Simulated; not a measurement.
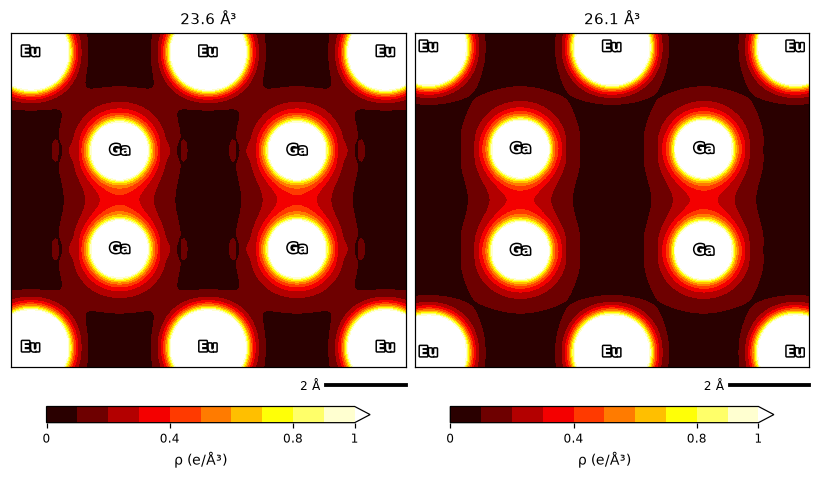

EuGa2. The valence electron density of cells scaled evenly to different volumes (given per atom above each panel), on the (110) plane of each (indices in the axes of the cell below), at one length scale and on one colour scale.

No Hubbard U on the f states and no spin–orbit coupling; spin-polarised.

These are results of Kohn-Sham DFT of a periodic cell, PBE, built-in PAW, not measurements.

Core electrons are frozen (PAW), and the valence fields are smoothed inside the atomic spheres.

The largest cell:

```xyz
3
Lattice="4.4302 0.0000 0.0000 -2.2151 3.8367 0.0000 0.0000 0.0000 4.6086" Properties=species:S:1:pos:R:3 pbc="T T T"
Eu    0.0000    0.0000    0.0000
Ga    2.2151    1.2789    2.3043
Ga    0.0000    2.5578    2.3043
```

| volume (Å³/atom) | Ga–Ga contact in the plane (Å) | ρ at its midpoint (e/Å³) | pressure (GPa) | largest moment (μB) | 
| --- | --- | --- | --- | --- |
| 23.65 | 2.475 | 0.381 | 0.8 | 6.74 | 
| 25.13 | 2.525 | ? | ? | ? | 
| 26.11 | 2.558 | 0.334 | −3.4 | 6.80 | 

**Estimate the missing row, and compare with the calculation.**

Over the known rows ln ρ falls by 1.59 per Å of Ga–Ga distance (the line through the two), which gives 0.352 e/Å³ at 2.525 Å; the calculation gives 0.354 e/Å³. For the pressure, a straight line in volume between the neighbouring rows gives −1.7 GPa; the calculation gives −2.1, lower because pressure rises ever faster on compression. For the largest moment, a straight line in volume between the neighbouring rows gives 6.78 μB; the calculation gives 6.78.

Run times: 3 timed runs behind this (PBE single point; inputs of 3 atoms) needed 7.2 to 9.4 s of wall time each, on 2 threads of Arm Neoverse V2. Launch command: `dft run input.yaml --threads 2 --pin off --max-ram 5120MiB --backend cpu --events-out ev --progress --plain --runs-dir out`. The hosts were shared, and the program was a development build.
